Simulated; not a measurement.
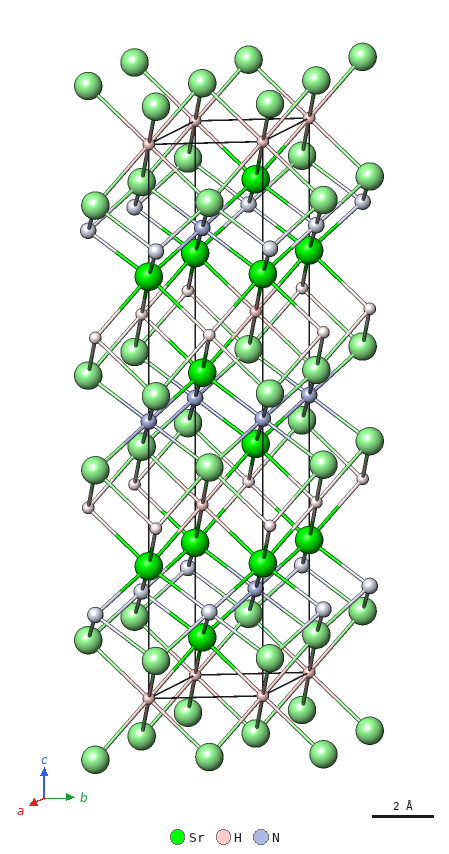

A ball-and-stick rendering, viewed slightly off an axis. The wireframe shows the conventional unit cell. The bonded neighbours beyond the faces are included, in fainter colours.

Cell dimensions are a = 3.81 Å, b = 3.81 Å, c = 18.91 Å, α = 90.00°, β = 90.00°, γ = 120.00°.

**Read off the composition.**

Sr₂HN. The cell holds 6 Sr, 3 H, 3 N, counting shared atoms by their share.

**Give the crystal system and centring.**

Rhombohedral (trigonal R) lattice; the crystal system is trigonal.

**Which space group does it belong to?**

R-3m (No. 166), with Sr on 6c, H on 3a and N on 3b.

**Give the coordination environment of Sr.**

Each Sr has three H and three N in a distorted octahedral arrangement (about 2.8 Å to H, 2.6 Å to N).

The structure was taken from a structure listed in the Materials Project. Earlier steps of the study may have refined or changed the cell and positions. A calculation with the program used it as input.

Run time: the PBE single point behind this (16 atoms in its input) needed 2.6 s on 4 threads (processor not recorded). Launch command: `dft run input.yaml --threads 4 --pin off --max-ram 5120MiB --backend cpu --events-out ev --progress --plain --runs-dir out`. The program was a development build.
